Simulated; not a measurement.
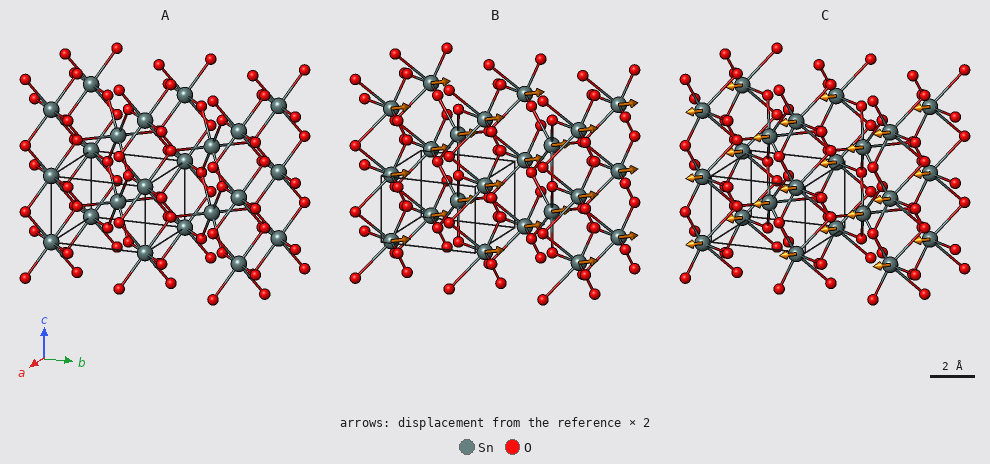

A scan of solid SnO$_{2}$ (Pnnm): the whole Sn sublattice is shifted rigidly, towards the nearest copy of atom 4 (O) at 2.044 Å, all else fixed. Style: ball-and-stick. Shown: the cell of the calculation, repeated 1 × 2 × 2 with one cell outlined, slightly off an axis. Orange arrows: displacements from the reference.

All numbers below come from an electronic-structure code, DFT LDA, scalar-relativistic, plane waves, PAW. Settings: plane-wave cutoff 420 eV; k-point mesh 6 × 6 × 8; occupations gaussian; smearing width 0.05 eV; no spin polarisation. Energies (free energies at the smearing named) are counted from the relaxed crystal.

Question: Order these geometries by energy, lowest first.

Answer: Lowest first: A (the displacement 0.00 Å, 0.00 eV/cell), C (the displacement 0.4375 Å, 3.98 eV/cell), B (the displacement −0.50 Å, 5.70 eV/cell). Over the whole scan: the lowest computed point lies at the displacement 0.00 Å (0.00 eV/cell). The end points stand at 5.70 eV/cell (−0.50 Å) and 5.70 eV/cell (0.50 Å). A fit over the points gives a curvature at zero of about 31 eV/Å² per cell. The well is symmetric. At the highest point the shortest interatomic distance is 1.54 Å, against 2.04 Å in the reference. The distortion takes the space group from Pnnm to Pm.

Cost: 9 of the runs behind this (LDA single point; inputs of 6 atoms) took 20 to 57 s of wall time each (median 42 s), on one thread of Intel Xeon at 2.5 GHz (Skylake/Cascade Lake). Launch command: `dft run input.yaml --threads 1 --pin off --max-ram 2560MiB --backend cpu --events-out ev --progress --plain --runs-dir out`. The hosts were shared with other jobs. The program was a development build.
